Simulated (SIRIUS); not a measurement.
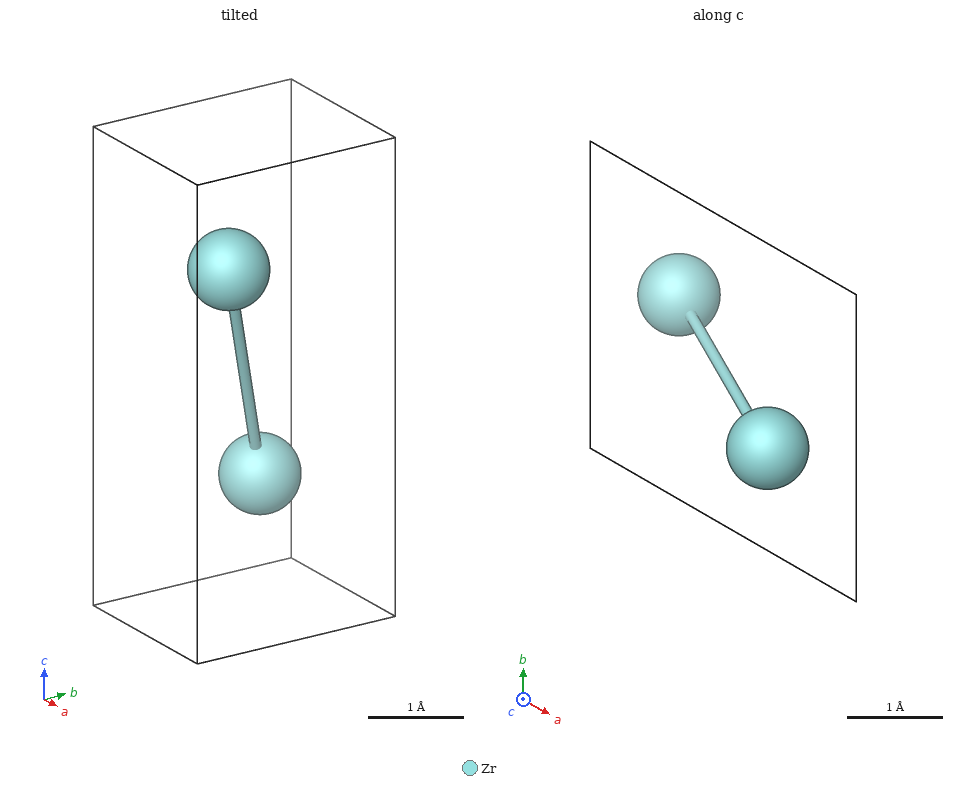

Figure made from data computed with SIRIUS.

Zr, hexagonal close-packed (Mg type), space group P6₃/mmc (No. 194), a = 3.232 Å, b = 3.232 Å, c = 5.147 Å, α = 90.00°, β = 90.00°, γ = 120.00°. A ball-and-stick picture of a crystal structure, seen slightly off an axis and along the c axis. The parallelepiped is the conventional unit cell. This one geometry was run with nine functionals. The cell is a structure as deposited in the Crystallography Open Database.

Alike in all runs: potentials PseudoDojo 0.4.1 PBE standard (scalar relativistic); cutoff 915 eV; k mesh 9 × 9 × 5 on the run's cell of 2 atoms; occupations fermi-dirac, width 0.05 eV; no spin polarisation; no spin-orbit coupling. All runs are metallic.

| level | pressure (GPa) |
| --- | --- |
| PBEsol | -3.2 |
| PBE | 0.6 |
| revPBE | 2.2 |
| HTBS | -2.6 |
| BLYP | 3.7 |
| LDA | -5.9 |
| KT2 | ? |
| RPBE | 2.8 |
| AM05 | -2.9 |

Question: What does KT2 give?

Answer: Pressure -6.4 GPa. That is the lowest pressure of all.

Question: Order the levels by the equilibrium volume that these pressures point to, smallest first.

Answer: KT2 (-6.4 GPa), LDA (-5.9 GPa), PBEsol (-3.2 GPa), AM05 (-2.9 GPa), HTBS (-2.6 GPa), PBE (0.6 GPa), revPBE (2.2 GPa), RPBE (2.8 GPa), BLYP (3.7 GPa). A higher pressure at one volume points to a larger equilibrium volume, as long as the bulk moduli are alike; rows a few tenths of a GPa apart can't be told apart.

Caveat: rows whose functional differs from that of their potentials carry a shift in pressure and volume, which can reorder them.

Cost: 9 timed runs behind this (inputs of 2 atoms) needed 26 to 41 s of wall time each (median 35 s), on one thread of Arm Neoverse V1 or Intel Xeon 6975P-C (Granite Rapids). Among them: revPBE single point, 26 s; RPBE single point, 26 s; PBE single point, 26 s; BLYP single point, 36 s; KT2 single point, 36 s; LDA single point, 41 s. The times give a sense of scale, and aren't a controlled comparison. The hosts were shared with other jobs.
